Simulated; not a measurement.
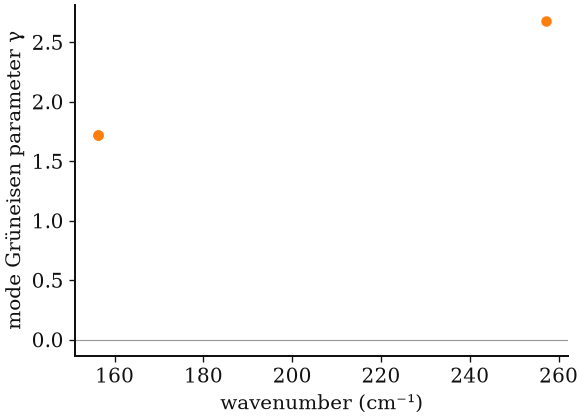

The plot gives the computed mode Grüneisen parameters against frequency.

How it was computed, with an electronic-structure code: mode Grüneisen parameters, minus d ln(frequency) over d ln(volume), from cells at 0.98 and 1.02 times the rest volume with shape and atoms relaxed, modes matched by rank; plane waves with PAW datasets, Γ-centred k mesh. Level: LDA, no spin polarisation.

For which of these solids was it computed?
A. Rh, P6_3/mmc (No. 194), 13.3 Å³/atom
B. CaF₂, Fm-3m (No. 225), 12.6 Å³/atom
C. Ag, Im-3m (No. 229), 16.1 Å³/atom

A, Rh: modes from 156.2 to 257.1 cm⁻¹. The others give: Ag, modes from 121.7 to 189.7 cm⁻¹; CaF₂, modes from 277.5 to 338.9 cm⁻¹.

For Ag, limits of the calculation: levels loosely converged; metal sensitive to the k mesh; vibrations at or below zero.

For Rh, limits of the calculation: metal sensitive to the k mesh.

Cost: 18 timed runs behind this needed 0.94 s to 1.7 min of wall time each (median 19 s), on one thread of various Arm Neoverse and Intel Xeon processors. The hosts were shared, so the times are rough. The program was a development build.
